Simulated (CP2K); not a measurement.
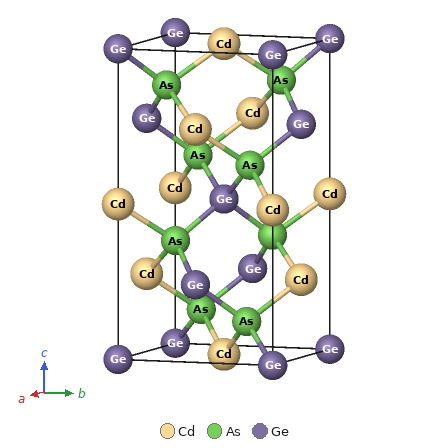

System: CdGeAs₂, space group I-42d (No. 122). The picture shows the conventional cell.

Starting cell:
```cif
data_structure
_symmetry_space_group_name_H-M 'P 1'
_symmetry_Int_Tables_number 1
_cell_length_a 7.0676
_cell_length_b 7.0676
_cell_length_c 7.0676
_cell_angle_alpha 129.965
_cell_angle_beta 129.965
_cell_angle_gamma 73.463
_cell_volume 202.41
loop_
_atom_site_label
_atom_site_type_symbol
_atom_site_fract_x
_atom_site_fract_y
_atom_site_fract_z
_atom_site_occupancy
Cd1 Cd 0.50000 0.50000 0.00000 1
Cd2 Cd 0.25000 0.75000 0.50000 1
As1 As 0.09622 0.12500 0.47122 1
As2 As 0.37500 0.90378 0.02878 1
As3 As 0.65378 0.62500 0.52878 1
As4 As 0.87500 0.34622 0.97122 1
Ge1 Ge 0.75000 0.25000 0.50000 1
Ge2 Ge 0.00000 0.00000 0.00000 1
```

How it was computed, with CP2K 2026.2: DFT in Gaussian orbitals with a plane-wave density, no spin polarisation; energies at scaled volumes of the given cell, shape and fractions fixed, counted from the fit's minimum, third-order Birch-Murnaghan fit. Level: PBEsol.

k mesh 6×6×6; occupations Fermi–Dirac; smearing width 0.05 eV; potentials GTH PBE with UZH TZVP basis; density cutoff 6123 eV; program settings ngrids 5, basis sets Cd TZVP-MOLOPT-PBE-GTH-q12, basis sets As TZVP-MOLOPT-PBE-GTH-q5, basis sets Ge TZVP-MOLOPT-PBE-GTH-q4, cutoff ry 450 Ry.

Describe the result: the energy and pressure against volume. The volume takes the values 23.78, 24.29, 24.79, 25.30, 25.81, 26.31, 26.82 Å³/atom.

A third-order Birch–Murnaghan fit gives V0 = 25.78 Å³/atom, B0 = 58.3 GPa and B′ = 4.5. The energy is 32.57 meV/atom at volume 23.78 Å³/atom and 7.10 meV/atom at 26.82 Å³/atom; the lowest computed point is at volume 25.81 Å³/atom (0.01 meV/atom). The pressure falls from 5.63 GPa at volume 23.78 Å³/atom to −2.11 GPa at 26.82 Å³/atom, and changes sign near 25.78 Å³/atom.

```json
{"volume (Å³/atom)": "23.78", "energy (meV/atom)": "32.57", "pressure (GPa)": "5.63"}
{"volume (Å³/atom)": "24.29", "energy (meV/atom)": "17.46", "pressure (GPa)": "3.97"}
{"volume (Å³/atom)": "24.79", "energy (meV/atom)": "7.33", "pressure (GPa)": "2.48"}
{"volume (Å³/atom)": "25.30", "energy (meV/atom)": "1.66", "pressure (GPa)": "1.14"}
{"volume (Å³/atom)": "25.81", "energy (meV/atom)": "0.01", "pressure (GPa)": "-0.07"}
{"volume (Å³/atom)": "26.31", "energy (meV/atom)": "1.95", "pressure (GPa)": "-1.14"}
{"volume (Å³/atom)": "26.82", "energy (meV/atom)": "7.10", "pressure (GPa)": "-2.11"}
```

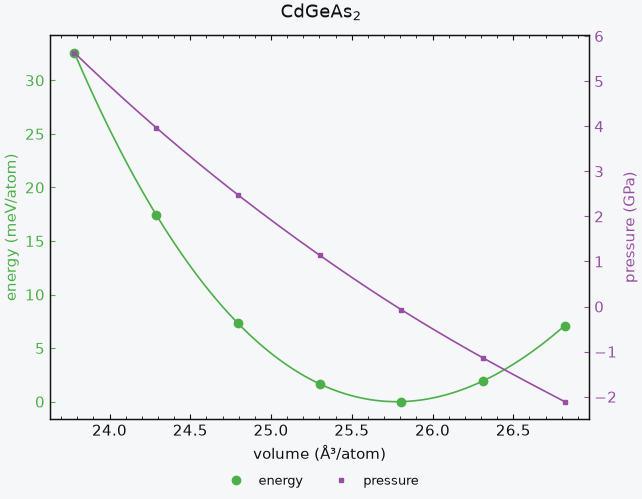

Limits of the calculation: the atomic fractions, and in a volume scan the shape, are frozen while scaling, which makes layered, chain and framework solids too stiff.

Time and hardware: the PBEsol equation of state behind this (8 atoms in its input) needed 5.8 min of wall time on 3 threads of Arm Neoverse V1. The host was shared with other jobs, which can slow a run.
